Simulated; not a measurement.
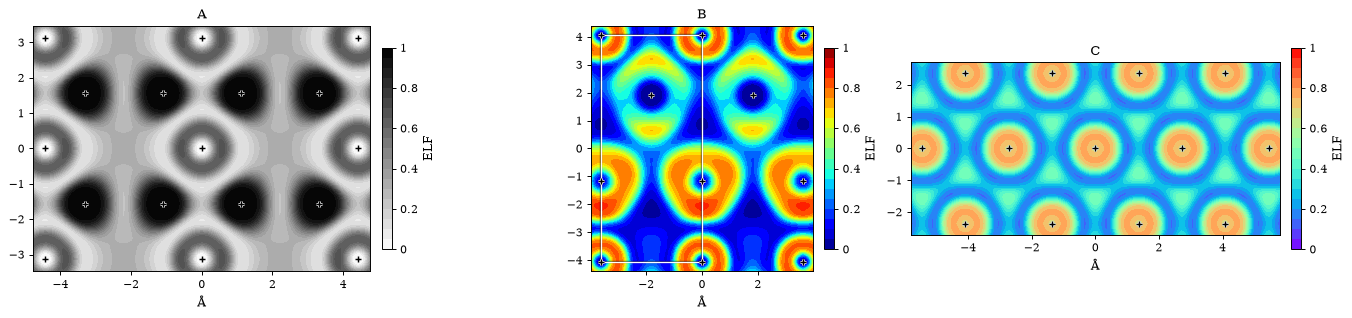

The ELF of 3 systems, each on a plane through atoms (crosses mark nuclei in the plane).

Method: DFT PBE, scalar-relativistic, plane waves, PAW.

System 1: ZrGeSe, the (010) plane of the conventional cell. Space group P4/nmm; changed on purpose from its base cell (volume × 0.91, shape and atoms relaxed); computed pressure about 12 GPa in this cell.

```cif
data_structure
_symmetry_space_group_name_H-M 'P 1'
_symmetry_Int_Tables_number 1
_cell_length_a 3.6211
_cell_length_b 3.6211
_cell_length_c 8.1022
_cell_angle_alpha 90.000
_cell_angle_beta 90.000
_cell_angle_gamma 90.000
_cell_volume 106.24
loop_
_atom_site_label
_atom_site_type_symbol
_atom_site_fract_x
_atom_site_fract_y
_atom_site_fract_z
_atom_site_occupancy
Zr1 Zr 0.00000 0.50000 0.26443 1
Zr2 Zr 0.50000 0.00000 0.73557 1
Ge1 Ge 0.00000 0.00000 0.00000 1
Ge2 Ge 0.50000 0.50000 0.00000 1
Se1 Se 0.00000 0.50000 0.61862 1
Se2 Se 0.50000 0.00000 0.38138 1
```

System 2: TiH$_{2}$, the (011) plane of the conventional cell. Space group Fm-3m; computed without spin polarisation.

```cif
data_structure
_symmetry_space_group_name_H-M 'P 1'
_symmetry_Int_Tables_number 1
_cell_length_a 4.4227
_cell_length_b 4.4227
_cell_length_c 4.4227
_cell_angle_alpha 90.000
_cell_angle_beta 90.000
_cell_angle_gamma 90.000
_cell_volume 86.51
loop_
_atom_site_label
_atom_site_type_symbol
_atom_site_fract_x
_atom_site_fract_y
_atom_site_fract_z
_atom_site_occupancy
Ti1 Ti 0.00000 0.00000 0.00000 1
Ti2 Ti 0.50000 0.50000 0.00000 1
Ti3 Ti 0.50000 0.00000 0.50000 1
Ti4 Ti 0.00000 0.50000 0.50000 1
H1 H 0.25000 0.25000 0.25000 1
H2 H 0.75000 0.75000 0.25000 1
H3 H 0.75000 0.25000 0.75000 1
H4 H 0.25000 0.75000 0.75000 1
H5 H 0.75000 0.25000 0.25000 1
H6 H 0.25000 0.75000 0.25000 1
H7 H 0.25000 0.25000 0.75000 1
H8 H 0.75000 0.75000 0.75000 1
```

System 3: V, the (111) plane of the conventional cell. Space group Fm-3m; changed on purpose from its base cell (volume × 1.03); computed pressure about −5 GPa in this cell; computed without spin polarisation.

> Match each panel to its system.

Panel A is system 2, TiH$_{2}$: the plane holds Ti and H. Ti–H (1.92 Å): the ELF climbs to about 1 towards the hydrogen. Panel B is system 1, ZrGeSe: the plane holds Zr, Ge and Se. Zr–Ge (2.81 Å): the ELF peaks at about 0.60 in the valence shell of Ge, 1.2 Å from its nucleus, and is about 0.40 at the midpoint. Panel C is system 3, V: the plane holds V. V–V (2.73 Å): the ELF is about 0.25 at the midpoint: no shared electron pair shows on this line.

Wall times: PBE single point (2 runs), 2.7 to 21 s each; PBE fixed-volume relaxation (6 atoms), 2.3 min. They ran on one thread of Arm Neoverse V1. Launch command: `dft run input.yaml --threads 1 --pin off --max-ram 2560MiB --backend cpu --events-out ev --progress --plain --runs-dir out`. This isn't a like-for-like benchmark. The hosts were shared, so the times are rough. The program was a development build.
